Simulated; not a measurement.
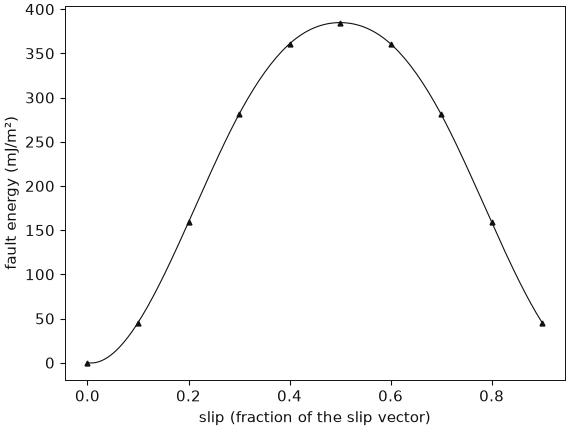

The plot gives the computed fault energy against slip.

Calculation: rigid slide of a crystal across a plane by tilting cell vector c, one fault a cell, unrelaxed, by plane-wave density functional theory with PAW datasets, free energies less that of the undisturbed cell, pressure positive in compression; scalar-relativistic. Level: PBEsol, no spin polarisation.

For which of these solids was it computed?
A. NbP, I4_1md (No. 109), 15.6 Å³/atom
B. Ti, Fm-3m (No. 225), 16.7 Å³/atom
C. ScAl, Cmcm (No. 63), 19.7 Å³/atom

C, ScAl: fault energy from 0.0 mJ/m² to 384.8 mJ/m². The others give: NbP, fault energy from 0.0 mJ/m² to 6471.1 mJ/m²; Ti, fault energy from −163.4 mJ/m² to 747.2 mJ/m².

For NbP, limits of the calculation: atoms far too close at some points of the scan.

For Ti, limits of the calculation: reference crystal is not relaxed.

Time and hardware: 24 of the runs behind this (PBEsol single point; inputs of 6 to 8 atoms) needed 11 to 66 s of wall time each (median 33 s), on 2 threads of various Intel Xeon processors. The hosts were shared with other jobs. The program was a development build.
